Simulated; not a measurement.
# Ta8H: geometry relaxation (part 2 of 2)

Ta8H (slab, 9 atoms in the cell); DFT PBE+D3(BJ), scalar-relativistic, plane waves, PAW, no spin polarisation; cutoff 420 eV, 6×6×1 k-mesh, Gaussian smearing of 0.1 eV. The structure derives from an entry of the Crystallography Open Database. The input holds or restrains some coordinates. It belongs to a series of runs on one base structure; here: H over the place (0/6, 3/6) of the surface cell, its height relaxed.

Geometry of the input (Å; fractional positions):
```
4.6456  0.0000  0.0000
-2.3228  4.0232  0.0000
0.0000  0.0000  25.6380
Ta 0.6667  0.3333  0.3315
Ta 0.3333  0.6667  0.3685
Ta 0.0000  0.0000  0.4055
Ta 0.6667  0.3333  0.4425
Ta 0.3333  0.6667  0.4763
Ta 0.0000  0.0000  0.5199
Ta 0.6667  0.3333  0.5523
Ta 0.3333  0.6667  0.5789
H  0.3333  1.1667  0.6109
```

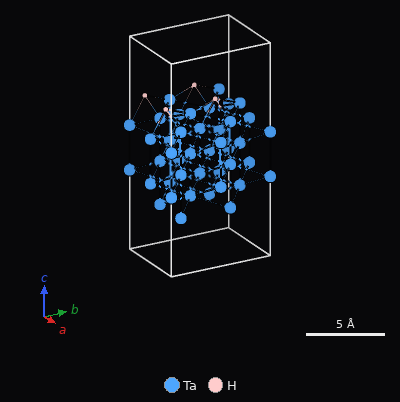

The geometry at step 2 of the log (ball-and-stick view of the 2 × 2 repeat of the cell, with the vacuum cut short, seen slightly off an axis).

Output, continued:
```
SCF iter   1: F=—  HF=-79471.241623 eV  |F-HF|=—  |Δ(HF+E_count)|=         —  Δρ=3.53e-4  dr2=1.01e-3  ethr=9.84e-6  p=-0.057 e·Å  D=-2.15e-2 V/Å  ΔV_dip=0.55 eV  dr2_dipole=7.09e-5  V_vac-E_F(+/−)=3.90/3.35 eV  ⟨swp⟩=2.0  Hψ=1323  notcnv=0  defer=2
efield: sawtooth ramp at fractional position 0.9512 (handed on by an earlier solve), width 0.0400; the density the first Hamiltonian is built on has a dipole p = -0.057 e·Å; the dipole correction subtracts the counter field D = -2.15e-2 V/Å, which shifts the + side's vacuum level by +0.55 eV against the − side's; the planar-averaged density in the ramp window peaks in size at 4.1e-6 e/Å³
preconditioner: auto → LDOS  [metal: Δε(μ)=0.037 eV  Ē_g=3.547 eV  σ=0.100 eV  W_gap=0.20  n_scr=82 (ndim 8)  ℏωp=10.9 eV  f_vac=0.609  D(μ)=11.35/eV (n_scr^D=82)  β→1.0]
SCF iter   2: F=—  HF=-79471.241482 eV  |F-HF|=—  |Δ(HF+E_count)|=   1.41e-4  Δρ=1.16e-4  dr2=1.38e-4  ethr=9.63e-7  p=-0.057 e·Å  D=-2.17e-2 V/Å  ΔV_dip=0.56 eV  dr2_dipole=8.85e-6  V_vac-E_F(+/−)=3.91/3.35 eV  ⟨swp⟩=2.3  Hψ=1234  notcnv=0  defer=2
SCF iter   3: F=—  HF=-79471.241732 eV  |F-HF|=—  |Δ(HF+E_count)|=   2.50e-4  Δρ=4.10e-5  dr2=1.70e-5  ethr=1.31e-7  p=-0.057 e·Å  D=-2.17e-2 V/Å  ΔV_dip=0.56 eV  dr2_dipole=5.98e-8  V_vac-E_F(+/−)=3.91/3.35 eV  ⟨swp⟩=2.9  Hψ=1488  notcnv=0  defer=2
SCF iter   4: F=—  HF=-79471.241730 eV  |F-HF|=—  |Δ(HF+E_count)|=   2.15e-6  Δρ=8.99e-6  dr2=7.15e-7  ethr=1.62e-8  p=-0.057 e·Å  D=-2.17e-2 V/Å  ΔV_dip=0.56 eV  dr2_dipole=2.33e-9  V_vac-E_F(+/−)=3.91/3.35 eV  ⟨swp⟩=2.9  Hψ=1322  notcnv=0  defer=2
SCF iter   5: F=-79471.241730 eV  HF=-79471.241730 eV  |F-HF|=9.24e-8  |Δ(HF+E_count)|=   4.07e-7  Δρ=3.09e-6  dr2=6.43e-8  ethr=4.77e-10  p=-0.057 e·Å  D=-2.17e-2 V/Å  ΔV_dip=0.56 eV  dr2_dipole=6.26e-10  V_vac-E_F(+/−)=3.91/3.35 eV  ⟨swp⟩=20.3  Hψ=7462  notcnv=0
SCF 3 converged in 5 iterations: F = -79471.241730 eV  dr2 = 6.43e-8
relax step   3: F+E_penalty+E_count = -79471.24173043 eV  Δ(F+E_penalty+E_count) = -9.142e-4 eV  max|allowed force component| = 4.004e-3 eV/Å  Δτ_max = 0.0194 Å  (5 SCF iters, dr2 threshold 5.00e-7 eV, accepted)
iter 1 solved again at ethr=6.02e-11 eV; its pass at ethr=3.10e-3 eV (dr2=6.32e-8 eV) is discarded
SCF iter   1: F=—  HF=-79471.241751 eV  |F-HF|=—  |Δ(HF+E_count)|=         —  Δρ=3.09e-6  dr2=6.28e-8  ethr=6.02e-11  p=-0.057 e·Å  D=-2.17e-2 V/Å  ΔV_dip=0.56 eV  dr2_dipole=3.85e-10  V_vac-E_F(+/−)=3.91/3.35 eV  ⟨swp⟩=1.0  Hψ=2002  notcnv=0
efield: sawtooth ramp at fractional position 0.9512 (handed on by an earlier solve), width 0.0400; the density the first Hamiltonian is built on has a dipole p = -0.057 e·Å; the dipole correction subtracts the counter field D = -2.17e-2 V/Å, which shifts the + side's vacuum level by +0.56 eV against the − side's; the planar-averaged density in the ramp window peaks in size at 4.1e-6 e/Å³
preconditioner: auto → LDOS  [metal: Δε(μ)=0.037 eV  Ē_g=3.548 eV  σ=0.100 eV  W_gap=0.20  n_scr=82 (ndim 8)  ℏωp=10.9 eV  f_vac=0.609  D(μ)=11.34/eV (n_scr^D=82)  β→1.0]
SCF iter   2: F=-79471.241730 eV  HF=-79471.241730 eV  |F-HF|=7.25e-9  |Δ(HF+E_count)|=   2.07e-5  Δρ=1.65e-6  dr2=2.89e-8  ethr=5.98e-11  p=-0.057 e·Å  D=-2.17e-2 V/Å  ΔV_dip=0.56 eV  dr2_dipole=8.40e-11  V_vac-E_F(+/−)=3.91/3.35 eV  ⟨swp⟩=11.5  Hψ=6261  notcnv=0
SCF 4 converged in 2 iterations: F = -79471.241730 eV  dr2 = 2.89e-8
relax step   4: F+E_penalty+E_count = -79471.24173044 eV  Δ(F+E_penalty+E_count) = -1.238e-8 eV  max|allowed force component| = 3.967e-3 eV/Å  Δτ_max = 0.0000 Å  (2 SCF iters, accepted)
WARN: The input density's exchange-correlation potential varies sharply where the density is thin. Do not read a vacuum level from v_tot or v_xc, or from such a field of the output density. On a cell that repeats whose density bears no net charge and no dipole along the vacuum's axis use v_es (v_loc + v_h of the components); under efield.dipole_correction with no amplitude use v_es + v_field, which holds any external_charges[].barrier, or the levels of the report's work_function block, which leave it out; under a non-zero efield.amplitude the vacuum is tilted and has no level; on a cell that repeats and bears such a dipole with no correction it is tilted too, and efield.dipole_correction with no amplitude gives each side of its ramp a level where efield: is served; in a cell that repeats whose density bears a net charge (total_charge, or a fill off its count) it is curved and has none; of a slab under crystal.periodic whose density bears no net charge use v_es, which has a level on each side, short of where the two are joined; of another it falls or rises all the way out and has none; of a slab beside external_charges read slab_vacuum_level instead, which it has where they leave it neutral. The grid or the basis barely resolves most such structure, and the values can differ between equally converged runs; as a rule a tighter scf.convergence.dr2_threshold does not remove it. Where the density itself ripples (under the LDA too) a higher basis.ecutwfc lessens it. The files hold the spikes' plane waves up to the density's cutoff. Files: v_tot and the like, and their columns of v_z.tsv (output.write_potential); v_xc and the like, and their columns of v_comp_z.tsv (output.write_potential_components); where files of the output density stand in their place, no point of their own thin density is over the threshold below, and this is of outcome.potential() and, of a run that writes arrays (npy), the arrays of these names. Measured: with its Gaussian average of σ = 0.25 Å subtracted twice, the exchange-correlation potential is over 0.1 eV at 1 of the grid points where the equally averaged density (valence and model cores) is under 1e-3 e/Å³, and 0.101 eV at the most among them, at an averaged density of 8.3e-9 e/Å³. See output.write_potential in the manual, Limitations
SCF converged after 2 iterations
Free energy (F): -79471.241730 eV
Harris-Foulkes:  -79471.241730 eV  (|F-HF|=7.25e-9)
Internal energy: -79471.185046 eV  (E = F + TS)
E sigma→0 (E₀):  -79471.213388 eV
Entropy (-TS):   -0.056685 eV (-6.298 meV/atom)
Fermi energy:    3.225116 eV
Dipole field:    D = -0.021678 V/Å  (p = -0.057405 e·Å, saw-weighted, corrected)
Work function:   Φ+ = 3.9088 eV   Φ− = 3.3530 eV
Levels:          The Fermi level and band energies are counted from a zero that moves with the ramp; work functions are not
--- Per-component energies (eV) ---
  E_band       = -2449.637430
  E_kinetic    = 2934.409327
  E_local      = -118279.361081  (includes V_loc(G=0)·N_el)
  E_nonlocal   = 124.116009
  E_hartree    = 57655.453832
  E_xc         = -1750.033827
  E_vxc        = -1635.140144  (∫ρ·V_xc dr)
  E_paw        = -67173.653517  (= ΣΔE_a)
  E_vpaw       = -903.957347  (= ΣTr[D̂ρ^β])
  E_aug_tail   = 0.000088  (compensation charges beyond the density's cutoff)
  E_efield     = 0.000622  (sawtooth field / dipole correction)
  E_vefield    = -0.607186  (∫n·V_field dr)
  E_ewald      = 47021.510874
  E_disp       = -3.627372  (pairwise vdW)
  E_smearing   = -0.056685  (= −TS)
  E_closure    = -0.000000  (closes the sum)
  Σ components = -79471.241730   (vs F -79471.241730, Δ=0.00e0)
--- Forces (eV/Å), atoms counted from 1 ---
  atom   1  Ta     0.00749317     0.00432618     1.77502198
  atom   2  Ta     0.02982996     0.01722234    -0.17277796
  atom   3  Ta     0.00822617     0.00474938    -1.09255000
  atom   4  Ta     0.08422818     0.04862916    -0.77420493
  atom   5  Ta     0.07527174     0.04345816     0.07761124
  atom   6  Ta     0.12770010     0.07372769    -0.08288151
  atom   7  Ta     0.05430026     0.03135027    -0.41197312
  atom   8  Ta    -0.14549853    -0.08400361     0.67775128
  atom   9  H     -0.24155971    -0.13946457     0.00396720
  max |Σ_I F_I| component: 3.58e-5 eV/Å
--- Band table (eV; the first three rows and the last of 13) ---
  k-point 0: bands = ["-64.6464", "-64.4063", "-64.2043", "-64.1391", "-63.7993", "-63.7159", "-63.6115", "-63.5600", "-31.3496", "-31.2363", "-31.1424", "-31.1372", "-31.0664", "-31.0188", "-30.8985", "-30.8846", "-30.8775", "-30.8397", "-30.8335", "-30.5997", "-30.5306", "-30.5147", "-30.5040", "-30.4236", "-30.1755", "-30.1694", "-30.0033", "-29.9740", "-29.9668", "-29.9175", "-29.8727", "-29.8645", "-4.3763", "-3.0629", "-1.2377", "-0.3500", "-0.3396", "0.3605", "0.8470", "1.0376", "1.2877", "1.5091", "1.6257", "1.6260", "1.9099", "1.9214", "1.9755", "2.2403", "2.4957", "2.5939", "2.7431", "3.0094", "3.0100", "3.2919", "3.5317", "3.5717", "3.9298", "5.0799", "5.4811", "5.5903", "5.6236", "5.7465", "6.2162"]
  k-point 1: bands = ["-64.6459", "-64.4051", "-64.2036", "-64.1373", "-63.8008", "-63.7127", "-63.6161", "-63.5618", "-31.3582", "-31.2556", "-31.1630", "-31.1454", "-31.1165", "-31.0764", "-30.9076", "-30.8774", "-30.8582", "-30.7984", "-30.7833", "-30.6203", "-30.5292", "-30.4699", "-30.4551", "-30.3803", "-30.1767", "-30.1609", "-30.0195", "-29.9855", "-29.9629", "-29.9356", "-29.8977", "-29.8646", "-3.9862", "-2.7681", "-1.1486", "-0.2464", "-0.1394", "0.2306", "0.4427", "0.9108", "1.0112", "1.1798", "1.5126", "1.6640", "1.8094", "2.0332", "2.1675", "2.2833", "2.5343", "2.8232", "2.9022", "3.0595", "3.1892", "3.4213", "3.5780", "3.8771", "4.1474", "4.9956", "5.1217", "5.3518", "5.4820", "5.4996", "6.2915"]
  k-point 2: bands = ["-64.6451", "-64.4026", "-64.2021", "-64.1337", "-63.8039", "-63.7048", "-63.6268", "-63.5653", "-31.3783", "-31.2953", "-31.2221", "-31.1850", "-31.1384", "-31.0671", "-30.9455", "-30.8956", "-30.8335", "-30.7630", "-30.7264", "-30.5996", "-30.5026", "-30.4420", "-30.4030", "-30.2714", "-30.2204", "-30.1407", "-30.0938", "-30.0204", "-29.9609", "-29.9357", "-29.8893", "-29.8616", "-2.9466", "-2.0013", "-0.9684", "-0.4072", "-0.2073", "0.0859", "0.3381", "0.5287", "0.6991", "1.3916", "1.4658", "1.5913", "1.8266", "1.9904", "2.1181", "2.2025", "2.4148", "2.7315", "2.9918", "3.1600", "3.3603", "3.5432", "3.7063", "3.9748", "4.4082", "4.6353", "4.7592", "5.1805", "5.2790", "5.6260", "5.6855"]
  k-point 12: bands = ["-64.6446", "-64.4014", "-64.2013", "-64.1319", "-63.8054", "-63.6999", "-63.6331", "-63.5670", "-31.3906", "-31.3073", "-31.2663", "-31.2148", "-31.1272", "-31.0423", "-30.9139", "-30.9013", "-30.8232", "-30.7847", "-30.7157", "-30.5926", "-30.4920", "-30.4408", "-30.3785", "-30.2858", "-30.1867", "-30.1340", "-30.0814", "-30.0739", "-29.9586", "-29.9305", "-29.8767", "-29.8687", "-2.5052", "-1.3226", "-1.2350", "-0.9284", "-0.6524", "0.0219", "0.5102", "1.0560", "1.0949", "1.5851", "1.6609", "1.7540", "1.8576", "1.9590", "2.0438", "2.3014", "2.4349", "2.5772", "2.6057", "2.7812", "2.8889", "3.5581", "3.9483", "3.9744", "4.2808", "4.7326", "4.9552", "5.0543", "5.4031", "5.7371", "5.8576"]
--- Relaxed structure (4 steps of the walk, 4 accepted, 0 SCFs on fresh bases) ---
  F+E_penalty+E_count = -79471.24173044 eV   max|allowed force component| = 3.967e-3 eV/Å
  atoms:
    - { symbol: Ta, position: [0.6666666667, 0.33333333335, 0.331539419] }
    - { symbol: Ta, position: [0.33333333330000003, 0.6666666666499999, 0.3685268315] }
    - { symbol: Ta, position: [0.0, -9.251858538569898e-17, 0.40551424380000006] }
    - { symbol: Ta, position: [0.6666666667, 0.33333333335, 0.4425016562] }
    - { symbol: Ta, position: [0.33333333330000003, 0.6666666666499999, 0.4762660038] }
    - { symbol: Ta, position: [0.0, -9.251858538569898e-17, 0.519856666] }
    - { symbol: Ta, position: [0.6666666667, 0.33333333335, 0.5522688407] }
    - { symbol: Ta, position: [0.33333333330000003, 0.6666666666499999, 0.578937064] }
    - { symbol: H, position: [0.33333333330000003, 1.1666666666500003, 0.6040703205206598] }
```

Trajectory as extended XYZ (Å, eV, eV/Å), 4 frames, from step=1 to step=4:
```
9
Lattice="4.6456 0.0000 0.0000 -2.3228 4.0232 0.0000 0.0000 0.0000 25.6380" Properties=species:S:1:pos:R:3:forces:R:3 step=1 energy=-79471.18128
Ta    2.3228    1.3411    8.5000    0.0117   0.0068   1.7758
Ta    0.0000    2.6821    9.4483    0.0290   0.0168  -0.1753
Ta    0.0000    0.0000   10.3966    0.0120   0.0069  -1.1039
Ta    2.3228    1.3411   11.3448    0.0835   0.0482  -0.7927
Ta    0.0000    2.6821   12.2105    0.0601   0.0347   0.0873
Ta    0.0000    0.0000   13.3281    0.0651   0.0376  -0.1386
Ta    2.3228    1.3411   14.1591   -0.4059  -0.2343   0.2729
Ta    0.0000    2.6821   14.8428   -0.1420  -0.0820   0.7283
H    -1.1614    4.6938   15.6628    0.2865   0.1654  -0.6542
9
Lattice="4.6456 0.0000 0.0000 -2.3228 4.0232 0.0000 0.0000 0.0000 25.6380" Properties=species:S:1:pos:R:3:forces:R:3 step=2 energy=-79471.24082
Ta    2.3228    1.3411    8.5000    0.0067   0.0039   1.7749
Ta    0.0000    2.6821    9.4483    0.0298   0.0172  -0.1722
Ta    0.0000    0.0000   10.3966    0.0079   0.0046  -1.0914
Ta    2.3228    1.3411   11.3448    0.0840   0.0485  -0.7710
Ta    0.0000    2.6821   12.2105    0.0773   0.0446   0.0766
Ta    0.0000    0.0000   13.3281    0.1350   0.0779  -0.0762
Ta    2.3228    1.3411   14.1591    0.1239   0.0715  -0.5019
Ta    0.0000    2.6821   14.8428   -0.1448  -0.0836   0.6733
H    -1.1614    4.6938   15.4678   -0.3197  -0.1846   0.0895
9
Lattice="4.6456 0.0000 0.0000 -2.3228 4.0232 0.0000 0.0000 0.0000 25.6380" Properties=species:S:1:pos:R:3:forces:R:3 step=3 energy=-79471.24173
Ta    2.3228    1.3411    8.5000    0.0075   0.0043   1.7750
Ta    0.0000    2.6821    9.4483    0.0298   0.0172  -0.1728
Ta    0.0000    0.0000   10.3966    0.0082   0.0047  -1.0926
Ta    2.3228    1.3411   11.3448    0.0843   0.0487  -0.7743
Ta    0.0000    2.6821   12.2105    0.0751   0.0434   0.0776
Ta    0.0000    0.0000   13.3281    0.1278   0.0738  -0.0829
Ta    2.3228    1.3411   14.1591    0.0545   0.0314  -0.4119
Ta    0.0000    2.6821   14.8428   -0.1457  -0.0841   0.6778
H    -1.1614    4.6938   15.4871   -0.2415  -0.1394   0.0040
9
Lattice="4.6456 0.0000 0.0000 -2.3228 4.0232 0.0000 0.0000 0.0000 25.6380" Properties=species:S:1:pos:R:3:forces:R:3 step=4 energy=-79471.24173
Ta    2.3228    1.3411    8.5000    0.0075   0.0043   1.7750
Ta    0.0000    2.6821    9.4483    0.0298   0.0172  -0.1728
Ta    0.0000    0.0000   10.3966    0.0082   0.0047  -1.0925
Ta    2.3228    1.3411   11.3448    0.0842   0.0486  -0.7742
Ta    0.0000    2.6821   12.2105    0.0753   0.0435   0.0776
Ta    0.0000    0.0000   13.3281    0.1277   0.0737  -0.0829
Ta    2.3228    1.3411   14.1591    0.0543   0.0314  -0.4120
Ta    0.0000    2.6821   14.8428   -0.1455  -0.0840   0.6778
H    -1.1614    4.6938   15.4871   -0.2416  -0.1395   0.0040
```

Results in brief:

| quantity | value |
| --- | --- |
| outcome | converged under the restraints of the input |
| electrons treated | 105 |
| free energy | −79471.2417 eV |
| work function, top face | 3.91 eV |
| work function, bottom face | 3.35 eV |
| Fermi energy | 3.225 eV |
| gap on the k-point mesh | none (metallic) |
| final volume | 479.18 Å³ |
| work function (upper face) | 3.91 eV |
| largest force (length of the vector) at the end, held atoms and coordinates included | 1.775 eV/Å |
| hardware | 2 threads of Intel Xeon @ 2.50GHz (Skylake/Cascade Lake), 96 GiB of memory available, shared host |
| wall time | 77 s (CPU time 2.5 min) |
| peak memory | 0.94 GiB |

Remarks:

The program warns: the exchange-correlation potential is rough where the density is thin. Spin–orbit coupling is left out, which matters for Ta.
